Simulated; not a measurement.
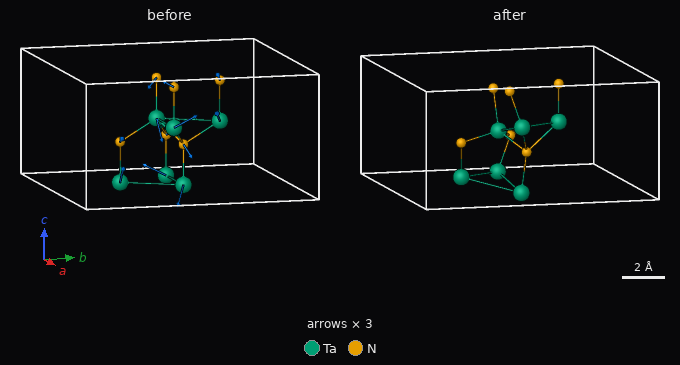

The structure of a wire of composition TaN before (left) and after (right) a relaxation, at one scale. The blue arrows give the displacements (the part carried along by the change of the cell is left out), 3 times their true length.

A ball-and-stick model of the cell of the calculation, with the vacuum cut short, seen slightly off an axis.

Case: wire along [0 0 1], 12 atoms a period.

Level of theory: DFT PBE, scalar-relativistic, plane waves, PAW. Set-up: plane-wave cutoff 420 eV; k-point mesh 1 × 1 × 9; occupations gaussian; smearing width 0.05 eV; collinear spin; cell relaxed at fixed a, b, alpha, beta, gamma; force threshold 0.02 eV/Å; at most 45 steps.

Question: Describe what moved and what it gained.

Answer: The largest moves relative to the centre of the atoms, 0.45 Å, are those of Ta atoms. Largest moves by element: Ta 0.45 Å, N 0.31 Å. Along the periodic axis the drawn cell goes c 6.105 → 5.740 Å (−6.0 %). Near-neighbour distances that change, for instance: Ta–Ta 3.554 → 2.893 Å, Ta–Ta 3.152 → 2.510 Å, Ta–Ta 3.554 → 3.258 Å, N–Ta 2.114 → 1.962 Å. Bond angles that change, for instance: Ta–N–Ta 96.4° → 72.4°, Ta–N–Ta 120.6° → 98.4°, N–Ta–N 96.4° → 118.4°. Over 8 accepted moves (11 points after the start) the energy falls by 6.169 eV per cell of the calculation. The largest force component goes from 4 to 0.012 eV/Å. The line search rejected the trial step at point 6 of the run, counted from 0. The SCF was repeated twice at an unchanged geometry on a basis and grid sized afresh for the cell, which shifted the energy by 13.5 meV per cell of the calculation at most. The program noted that the starting moments weren't kept.

Run time: the PBE cell relaxation behind this (12 atoms in its input) took 12 min on 4 threads of Arm Neoverse V2, with a peak memory of 2.9 GiB. Command: `dft run input.yaml --threads 4 --pin off --max-ram 11264MiB --backend cpu --events-out ev --progress --plain --runs-dir out`. The host was shared, so the time is rough. The program was a development build.
